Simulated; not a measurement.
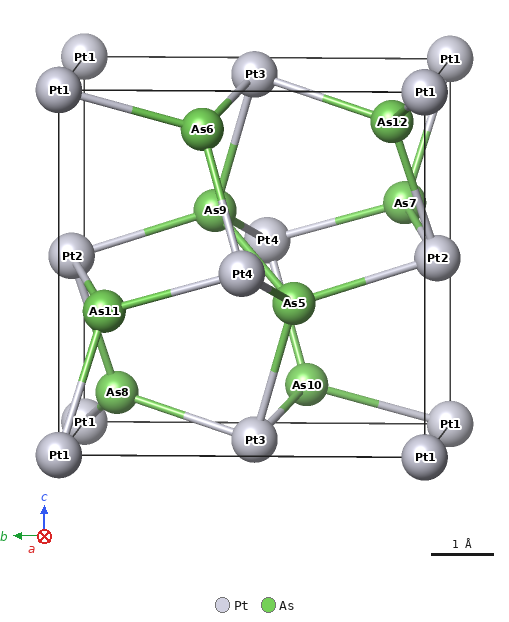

**Figure 1.** The structure as given in the input (ball-and-stick view of the cell of the calculation, seen at an oblique angle; atoms are numbered from 1 in the order of the input). Near neighbours in the crystal (not all of them lie inside the picture): Pt has 6 As at 2.49 Å; As has 1 As at 2.39 Å and 3 Pt at 2.49 Å.

## Molecular dynamics of PtAs2 (part 1 of 2)

System: PtAs2 (12 atoms in the cell).
Method: DFT, PBE, plane waves, PAW, no spin polarisation.

The structure derives from an entry of the Crystallography Open Database. Some settings of this run were made unusual or wrong on purpose. Figures and captions count atoms from 1; the log counts them from 0 in places.

The input
```yaml
crystal:
  lattice:
    - [5.955334, 0.0, 0.0]
    - [0.0, 5.955334, 0.0]
    - [0.0, 0.0, 5.955334]
  atoms:
    - { symbol: Pt, position: [0.0, 0.0, 0.0] }
    - { symbol: Pt, position: [0.5, 0.0, 0.5] }
    - { symbol: Pt, position: [0.5, 0.5, 0.0] }
    - { symbol: Pt, position: [0.0, 0.5, 0.5] }
    - { symbol: As, position: [0.384, 0.384, 0.384] }
    - { symbol: As, position: [0.116, 0.616, 0.884] }
    - { symbol: As, position: [0.884, 0.116, 0.616] }
    - { symbol: As, position: [0.616, 0.884, 0.116] }
    - { symbol: As, position: [0.616, 0.616, 0.616] }
    - { symbol: As, position: [0.884, 0.384, 0.116] }
    - { symbol: As, position: [0.116, 0.884, 0.384] }
    - { symbol: As, position: [0.384, 0.116, 0.884] }
kpoints:
  mp_grid: { grid: [3, 2, 4] }
magnetization:
  spin_polarized: false
scf:
  occupations: { method: fermi_dirac, width: 0.05 }
  max_iter: 100
hamiltonian:
  pseudopotentials: { kind: paw }
  xc: pbe
basis:
  ecutwfc: 420
md:
  timestep: 1.0
  n_steps: 8
  ensemble: nve
  temperature: 1200.0
  initial_velocities: maxwell_boltzmann
  seed: 330366
```

Hardware: 2 threads of Arm Neoverse N1, 16 GiB of memory available, shared host.

Run as:
```bash
dft run input.yaml --threads 2 --pin off --max-ram 2560MiB --backend cpu --events-out ev --progress --plain --runs-dir out
```

Output
```
Warning: md: disabling space-group detection — thermal motion breaks the input geometry's symmetry, so no spatial operation reduces the k-mesh or symmetrises the density; time reversal is kept, so that k and −k are solved as one point where they differ and the mesh holds both, and exact exchange and, on two spinor components, a DFT+U term hold to it where the run has them: on two components no moment then forms, and a state that bears one, which a typed moment (crystal.atoms[].spin; refused beside efield: under a hybrid functional) reaches, can lie lower, under hf by electronvolts; crystal.symmetry.detect: false (a key that needs symmetry detection or time reversal refuses this as the deck is read) with time_reversal: false beside it drops time reversal too
Engine: dft, aarch64-unknown-linux-gnu
Pseudopotentials: kind: paw
Pseudopotential: Pt, paw, valence charge 18, recommended cutoff 420 eV (normal), Pt.paw
Pseudopotential: As, paw, valence charge 15, recommended cutoff 420 eV (normal), As.paw
Functional definition: PBE
  parameter kappa = 0.804
  parameter beta = 0.06672455060314922
  exchange = pbe_x(kappa = kappa, mu = beta*pi^2/3)
  correlation = pbe_c(beta = beta)
Crystal: 12 atoms, lattice volume = 211.212 Å³
Basis set: ecut = 420 eV, 4139 PW (Γ), exchange–correlation on 80×80×80 points (8 copies of the dense FFT grid, shifted against one another)
Bands: 116, of which v1, the nominal top of the filled ones, is band 96 counted from 1 (95 counted from 0)
Symmetry: 1 space group operations
k-points: 14 of 24 (time reversal used)
Non-local potential: Pt, projectors of the file, l = 0: 3, l = 1: 2, l = 2: 2, l = 3: 1
Non-local potential: As, projectors of the file, l = 0: 2, l = 1: 2, l = 2: 3, l = 3: 1
PAW form: soft (Blöchl's): semilocal exchange-correlation on the pseudo side does not see the compensation charge
PAW one-centre angular grid: Pt, 590 points (default); XC on 64 Gauss nodes
PAW one-centre angular grid: As, 590 points (default); XC on 64 Gauss nodes
Initial density: superposition of atomic densities (neutral atoms: chi_scale 0, normalization atom), corrected by the library's trained network
Initial wavefunctions: pseudopotential atomic-orbital guess
Functional: x = pbe(κ = 0.804, μ = 0.2195149727645171), c = pbe(β = 0.06672455060314922)
SCF iter   1: F=—  HF=-88946.916262 eV  |F-HF|=—  |Δ(HF+E_count)|=         —  Δρ=5.56e-3  dr2=9.44e-2  ethr=1.77e-3  ⟨swp⟩=5.8  Hψ=5536  notcnv=0  defer=8
preconditioner: auto → Resta (q_TF=auto, 2.685 Å⁻¹)  ε∞=6.3  [insulator: Δε(μ)=0.934 eV  Ē_g=9.886 eV  σ=0.050 eV  W_gap=1.00  n_scr=80 (ndim 8)  ℏωp=22.9 eV  f_vac=0.000  D(μ)=0.00/eV (n_scr^D=0)  ε∞_Penn≈6.3]
SCF iter   2: F=—  HF=-88946.905622 eV  |F-HF|=—  |Δ(HF+E_count)|=   1.06e-2  Δρ=2.72e-3  dr2=2.17e-2  ethr=4.92e-5  ⟨swp⟩=1.6  Hψ=1938  notcnv=0  defer=68
SCF iter   3: F=—  HF=-88946.901681 eV  |F-HF|=—  |Δ(HF+E_count)|=   3.94e-3  Δρ=5.14e-4  dr2=5.35e-4  ethr=1.13e-5  ⟨swp⟩=2.0  Hψ=1935  notcnv=0  defer=68
SCF iter   4: F=—  HF=-88946.901635 eV  |F-HF|=—  |Δ(HF+E_count)|=   4.67e-5  Δρ=1.18e-4  dr2=2.71e-5  ethr=2.79e-7  ⟨swp⟩=2.0  Hψ=2607  notcnv=0  defer=68
SCF iter   5: F=—  HF=-88946.901507 eV  |F-HF|=—  |Δ(HF+E_count)|=   1.28e-4  Δρ=5.77e-5  dr2=6.32e-6  ethr=1.41e-8  ⟨swp⟩=2.0  Hψ=2607  notcnv=0  defer=68
SCF iter   6: F=—  HF=-88946.901508 eV  |F-HF|=—  |Δ(HF+E_count)|=   1.67e-6  Δρ=1.49e-5  dr2=4.70e-7  ethr=3.29e-9  ⟨swp⟩=2.4  Hψ=2359  notcnv=0  defer=68
SCF iter   7: F=-88946.901508 eV  HF=-88946.901508 eV  |F-HF|=5.97e-9  |Δ(HF+E_count)|=   8.88e-8  Δρ=3.59e-6  dr2=2.67e-8  ethr=5.21e-11  ⟨swp⟩=4.0  Hψ=4785  notcnv=0
SCF 1 converged in 7 iterations: F = -88946.901508 eV  dr2 = 2.67e-8
  greatest PAW one-centre occupation: 1.000 electrons in one spin orbital (limit 2), on the Pt atom at site 3 (counted from 0), in its partial waves of l = 0
md step     0: t =     0.00 fs  T =  1200.0 K  F+E_penalty+E_count = -88946.90150843 eV  E_kin = 1.706232 eV  conserved = -88945.19527644 eV  (7 SCF iters)
Initial density: handed on by an earlier stage of this run
Initial wavefunctions: those handed on with the density
iter 1 solved again at ethr=2.44e-7 eV; its pass at ethr=3.10e-3 eV (dr2=4.68e-4 eV) is discarded
SCF iter   1: F=—  HF=-88946.897682 eV  |F-HF|=—  |Δ(HF+E_count)|=         —  Δρ=7.93e-4  dr2=4.81e-4  ethr=2.44e-7  ⟨swp⟩=2.1  Hψ=5688  notcnv=0
preconditioner: auto → Resta (q_TF=auto, 2.685 Å⁻¹)  ε∞=6.3  [insulator: Δε(μ)=0.889 eV  Ē_g=9.910 eV  σ=0.050 eV  W_gap=1.00  n_scr=80 (ndim 8)  ℏωp=22.9 eV  f_vac=0.000  D(μ)=0.00/eV (n_scr^D=0)  ε∞_Penn≈6.3]
SCF iter   2: F=—  HF=-88946.897626 eV  |F-HF|=—  |Δ(HF+E_count)|=   5.63e-5  Δρ=4.34e-4  dr2=1.48e-4  ethr=2.44e-7  ⟨swp⟩=1.1  Hψ=1626  notcnv=0
SCF iter   3: F=—  HF=-88946.897610 eV  |F-HF|=—  |Δ(HF+E_count)|=   1.66e-5  Δρ=3.55e-5  dr2=3.82e-6  ethr=7.73e-8  ⟨swp⟩=2.6  Hψ=3049  notcnv=0
SCF iter   4: F=—  HF=-88946.897508 eV  |F-HF|=—  |Δ(HF+E_count)|=   1.02e-4  Δρ=9.67e-6  dr2=2.20e-7  ethr=1.99e-9  ⟨swp⟩=2.0  Hψ=2730  notcnv=0
iter 5 did not close the SCF: its close was put off for the readings that it lacked (scf_convergence_deferred on its scf_iter line)
SCF iter   5: F=-88946.897508 eV  HF=-88946.897508 eV  |F-HF|=1.55e-8  |Δ(HF+E_count)|=   1.29e-7  Δρ=4.71e-6  dr2=4.95e-8  ethr=1.14e-10  ⟨swp⟩=2.0  Hψ=2744  notcnv=0
SCF iter   6: F=-88946.897508 eV  HF=-88946.897508 eV  |F-HF|=2.74e-9  |Δ(HF+E_count)|=   3.11e-9  Δρ=1.59e-6  dr2=8.35e-9  ethr=2.58e-11  ⟨swp⟩=2.0  Hψ=5047  notcnv=0
SCF 2 converged in 6 iterations: F = -88946.897508 eV  dr2 = 8.35e-9
  greatest PAW one-centre occupation: 1.000 electrons in one spin orbital (limit 2), on the Pt atom at site 1 (counted from 0), in its partial waves of l = 0
md step     1: t =     1.00 fs  T =  1197.2 K  F+E_penalty+E_count = -88946.89750771 eV  E_kin = 1.702232 eV  conserved = -88945.19527521 eV  (6 SCF iters)
iter 1 solved again at ethr=2.43e-7 eV; its pass at ethr=3.10e-3 eV (dr2=4.67e-4 eV) is discarded
SCF iter   1: F=—  HF=-88946.890040 eV  |F-HF|=—  |Δ(HF+E_count)|=         —  Δρ=7.92e-4  dr2=4.80e-4  ethr=2.43e-7  ⟨swp⟩=2.1  Hψ=5688  notcnv=0
preconditioner: auto → Resta (q_TF=auto, 2.685 Å⁻¹)  ε∞=6.3  [insulator: Δε(μ)=0.895 eV  Ē_g=9.910 eV  σ=0.050 eV  W_gap=1.00  n_scr=80 (ndim 8)  ℏωp=22.9 eV  f_vac=0.000  D(μ)=0.00/eV (n_scr^D=0)  ε∞_Penn≈6.3]
SCF iter   2: F=—  HF=-88946.889987 eV  |F-HF|=—  |Δ(HF+E_count)|=   5.32e-5  Δρ=4.33e-4  dr2=1.48e-4  ethr=2.43e-7  ⟨swp⟩=1.1  Hψ=1626  notcnv=0
SCF iter   3: F=—  HF=-88946.889968 eV  |F-HF|=—  |Δ(HF+E_count)|=   1.93e-5  Δρ=3.55e-5  dr2=3.85e-6  ethr=7.73e-8  ⟨swp⟩=2.4  Hψ=2787  notcnv=0
SCF iter   4: F=—  HF=-88946.889862 eV  |F-HF|=—  |Δ(HF+E_count)|=   1.05e-4  Δρ=9.69e-6  dr2=2.19e-7  ethr=2.01e-9  ⟨swp⟩=2.0  Hψ=2730  notcnv=0
iter 5 did not close the SCF: its close was put off for the readings that it lacked (scf_convergence_deferred on its scf_iter line)
SCF iter   5: F=-88946.889862 eV  HF=-88946.889862 eV  |F-HF|=1.59e-8  |Δ(HF+E_count)|=   1.23e-7  Δρ=4.70e-6  dr2=4.91e-8  ethr=1.14e-10  ⟨swp⟩=2.0  Hψ=2744  notcnv=0
SCF iter   6: F=-88946.889862 eV  HF=-88946.889862 eV  |F-HF|=2.68e-9  |Δ(HF+E_count)|=   2.85e-9  Δρ=1.59e-6  dr2=8.36e-9  ethr=2.56e-11  ⟨swp⟩=2.0  Hψ=5075  notcnv=0
SCF 3 converged in 6 iterations: F = -88946.889862 eV  dr2 = 8.36e-9
md step     2: t =     2.00 fs  T =  1191.8 K  F+E_penalty+E_count = -88946.88986221 eV  E_kin = 1.694590 eV  conserved = -88945.19527237 eV  (6 SCF iters)
iter 1 solved again at ethr=2.42e-7 eV; its pass at ethr=3.10e-3 eV (dr2=4.66e-4 eV) is discarded
SCF iter   1: F=—  HF=-88946.878803 eV  |F-HF|=—  |Δ(HF+E_count)|=         —  Δρ=7.91e-4  dr2=4.79e-4  ethr=2.42e-7  ⟨swp⟩=2.1  Hψ=5681  notcnv=0
preconditioner: auto → Resta (q_TF=auto, 2.685 Å⁻¹)  ε∞=6.3  [insulator: Δε(μ)=0.899 eV  Ē_g=9.911 eV  σ=0.050 eV  W_gap=1.00  n_scr=80 (ndim 8)  ℏωp=22.9 eV  f_vac=0.000  D(μ)=0.00/eV (n_scr^D=0)  ε∞_Penn≈6.3]
SCF iter   2: F=—  HF=-88946.878750 eV  |F-HF|=—  |Δ(HF+E_count)|=   5.31e-5  Δρ=4.33e-4  dr2=1.48e-4  ethr=2.42e-7  ⟨swp⟩=1.1  Hψ=1626  notcnv=0
SCF iter   3: F=—  HF=-88946.878736 eV  |F-HF|=—  |Δ(HF+E_count)|=   1.41e-5  Δρ=3.55e-5  dr2=3.85e-6  ethr=7.71e-8  ⟨swp⟩=2.4  Hψ=2805  notcnv=0
SCF iter   4: F=—  HF=-88946.878626 eV  |F-HF|=—  |Δ(HF+E_count)|=   1.10e-4  Δρ=9.70e-6  dr2=2.19e-7  ethr=2.01e-9  ⟨swp⟩=2.0  Hψ=2730  notcnv=0
iter 5 did not close the SCF: its close was put off for the readings that it lacked (scf_convergence_deferred on its scf_iter line)
SCF iter   5: F=-88946.878626 eV  HF=-88946.878626 eV  |F-HF|=1.58e-8  |Δ(HF+E_count)|=   1.24e-7  Δρ=4.71e-6  dr2=4.93e-8  ethr=1.14e-10  ⟨swp⟩=2.0  Hψ=2744  notcnv=0
SCF iter   6: F=-88946.878626 eV  HF=-88946.878626 eV  |F-HF|=2.62e-9  |Δ(HF+E_count)|=   2.91e-9  Δρ=1.60e-6  dr2=8.38e-9  ethr=2.57e-11  ⟨swp⟩=2.0  Hψ=5079  notcnv=0
SCF 4 converged in 6 iterations: F = -88946.878626 eV  dr2 = 8.38e-9
md step     3: t =     3.00 fs  T =  1183.9 K  F+E_penalty+E_count = -88946.87862552 eV  E_kin = 1.683358 eV  conserved = -88945.19526784 eV  (6 SCF iters)
iter 1 solved again at ethr=2.41e-7 eV; its pass at ethr=3.10e-3 eV (dr2=4.63e-4 eV) is discarded
SCF iter   1: F=—  HF=-88946.864044 eV  |F-HF|=—  |Δ(HF+E_count)|=         —  Δρ=7.89e-4  dr2=4.77e-4  ethr=2.41e-7  ⟨swp⟩=2.1  Hψ=5681  notcnv=0
preconditioner: auto → Resta (q_TF=auto, 2.685 Å⁻¹)  ε∞=6.3  [insulator: Δε(μ)=0.903 eV  Ē_g=9.911 eV  σ=0.050 eV  W_gap=1.00  n_scr=80 (ndim 8)  ℏωp=22.9 eV  f_vac=0.000  D(μ)=0.00/eV (n_scr^D=0)  ε∞_Penn≈6.3]
SCF iter   2: F=—  HF=-88946.863990 eV  |F-HF|=—  |Δ(HF+E_count)|=   5.41e-5  Δρ=4.32e-4  dr2=1.47e-4  ethr=2.41e-7  ⟨swp⟩=1.1  Hψ=1626  notcnv=0
SCF iter   3: F=—  HF=-88946.863971 eV  |F-HF|=—  |Δ(HF+E_count)|=   1.85e-5  Δρ=3.54e-5  dr2=3.85e-6  ethr=7.68e-8  ⟨swp⟩=2.6  Hψ=2811  notcnv=0
SCF iter   4: F=—  HF=-88946.863878 eV  |F-HF|=—  |Δ(HF+E_count)|=   9.36e-5  Δρ=9.70e-6  dr2=2.18e-7  ethr=2.01e-9  ⟨swp⟩=2.0  Hψ=2730  notcnv=0
iter 5 did not close the SCF: its close was put off for the readings that it lacked (scf_convergence_deferred on its scf_iter line)
SCF iter   5: F=-88946.863878 eV  HF=-88946.863878 eV  |F-HF|=1.58e-8  |Δ(HF+E_count)|=   1.23e-7  Δρ=4.70e-6  dr2=4.92e-8  ethr=1.14e-10  ⟨swp⟩=2.0  Hψ=2744  notcnv=0
SCF iter   6: F=-88946.863878 eV  HF=-88946.863878 eV  |F-HF|=2.59e-9  |Δ(HF+E_count)|=   2.91e-9  Δρ=1.60e-6  dr2=8.38e-9  ethr=2.56e-11  ⟨swp⟩=2.0  Hψ=5078  notcnv=0
SCF 5 converged in 6 iterations: F = -88946.863878 eV  dr2 = 8.38e-9
md step     4: t =     4.00 fs  T =  1173.5 K  F+E_penalty+E_count = -88946.86387764 eV  E_kin = 1.668616 eV  conserved = -88945.19526165 eV  (6 SCF iters)
iter 1 solved again at ethr=2.41e-7 eV; its pass at ethr=3.10e-3 eV (dr2=4.62e-4 eV) is discarded
SCF iter   1: F=—  HF=-88946.845887 eV  |F-HF|=—  |Δ(HF+E_count)|=         —  Δρ=7.86e-4  dr2=4.74e-4  ethr=2.41e-7  ⟨swp⟩=2.1  Hψ=5680  notcnv=0
preconditioner: auto → Resta (q_TF=auto, 2.685 Å⁻¹)  ε∞=6.3  [insulator: Δε(μ)=0.906 eV  Ē_g=9.911 eV  σ=0.050 eV  W_gap=1.00  n_scr=80 (ndim 8)  ℏωp=22.9 eV  f_vac=0.000  D(μ)=0.00/eV (n_scr^D=0)  ε∞_Penn≈6.3]
SCF iter   2: F=—  HF=-88946.845836 eV  |F-HF|=—  |Δ(HF+E_count)|=   5.11e-5  Δρ=4.30e-4  dr2=1.46e-4  ethr=2.41e-7  ⟨swp⟩=1.1  Hψ=1626  notcnv=0
SCF iter   3: F=—  HF=-88946.845816 eV  |F-HF|=—  |Δ(HF+E_count)|=   1.94e-5  Δρ=3.54e-5  dr2=3.79e-6  ethr=7.62e-8  ⟨swp⟩=2.6  Hψ=2829  notcnv=0
SCF iter   4: F=—  HF=-88946.845725 eV  |F-HF|=—  |Δ(HF+E_count)|=   9.18e-5  Δρ=9.53e-6  dr2=2.09e-7  ethr=1.97e-9  ⟨swp⟩=2.0  Hψ=2730  notcnv=0
iter 5 did not close the SCF: its close was put off for the readings that it lacked (scf_convergence_deferred on its scf_iter line)
SCF iter   5: F=-88946.845724 eV  HF=-88946.845724 eV  |F-HF|=1.51e-8  |Δ(HF+E_count)|=   1.19e-7  Δρ=4.68e-6  dr2=4.86e-8  ethr=1.09e-10  ⟨swp⟩=2.0  Hψ=2744  notcnv=0
SCF iter   6: F=-88946.845724 eV  HF=-88946.845724 eV  |F-HF|=2.24e-9  |Δ(HF+E_count)|=   3.06e-9  Δρ=1.57e-6  dr2=8.02e-9  ethr=2.53e-11  ⟨swp⟩=2.0  Hψ=5040  notcnv=0
SCF 6 converged in 6 iterations: F = -88946.845724 eV  dr2 = 8.02e-9
md step     5: t =     5.00 fs  T =  1160.8 K  F+E_penalty+E_count = -88946.84572446 eV  E_kin = 1.650471 eV  conserved = -88945.19525383 eV  (6 SCF iters)
iter 1 solved again at ethr=2.39e-7 eV; its pass at ethr=3.10e-3 eV (dr2=4.58e-4 eV) is discarded
SCF iter   1: F=—  HF=-88946.824456 eV  |F-HF|=—  |Δ(HF+E_count)|=         —  Δρ=7.83e-4  dr2=4.70e-4  ethr=2.39e-7  ⟨swp⟩=2.1  Hψ=5680  notcnv=0
preconditioner: auto → Resta (q_TF=auto, 2.685 Å⁻¹)  ε∞=6.3  [insulator: Δε(μ)=0.907 eV  Ē_g=9.911 eV  σ=0.050 eV  W_gap=1.00  n_scr=80 (ndim 8)  ℏωp=22.9 eV  f_vac=0.000  D(μ)=0.00/eV (n_scr^D=0)  ε∞_Penn≈6.3]
SCF iter   2: F=—  HF=-88946.824402 eV  |F-HF|=—  |Δ(HF+E_count)|=   5.38e-5  Δρ=4.29e-4  dr2=1.45e-4  ethr=2.39e-7  ⟨swp⟩=1.1  Hψ=1626  notcnv=0
SCF iter   3: F=—  HF=-88946.824375 eV  |F-HF|=—  |Δ(HF+E_count)|=   2.71e-5  Δρ=3.52e-5  dr2=3.77e-6  ethr=7.56e-8  ⟨swp⟩=2.6  Hψ=2833  notcnv=0
SCF iter   4: F=—  HF=-88946.824297 eV  |F-HF|=—  |Δ(HF+E_count)|=   7.79e-5  Δρ=9.51e-6  dr2=2.08e-7  ethr=1.96e-9  ⟨swp⟩=2.0  Hψ=2730  notcnv=0
iter 5 did not close the SCF: its close was put off for the readings that it lacked (scf_convergence_deferred on its scf_iter line)
SCF iter   5: F=-88946.824297 eV  HF=-88946.824297 eV  |F-HF|=1.51e-8  |Δ(HF+E_count)|=   1.18e-7  Δρ=4.67e-6  dr2=4.83e-8  ethr=1.08e-10  ⟨swp⟩=2.0  Hψ=2744  notcnv=0
SCF iter   6: F=-88946.824297 eV  HF=-88946.824297 eV  |F-HF|=2.18e-9  |Δ(HF+E_count)|=   3.03e-9  Δρ=1.56e-6  dr2=7.97e-9  ethr=2.51e-11  ⟨swp⟩=2.0  Hψ=5071  notcnv=0
SCF 7 converged in 6 iterations: F = -88946.824297 eV  dr2 = 7.97e-9
md step     6: t =     6.00 fs  T =  1145.7 K  F+E_penalty+E_count = -88946.82429705 eV  E_kin = 1.629053 eV  conserved = -88945.19524445 eV  (6 SCF iters)
iter 1 solved again at ethr=2.36e-7 eV; its pass at ethr=3.10e-3 eV (dr2=4.53e-4 eV) is discarded
```

The run behind this (12 atoms in its input) needed 3.8 min (wall time) on 2 threads of Arm Neoverse N1. The machine was shared, and the program was a development build.
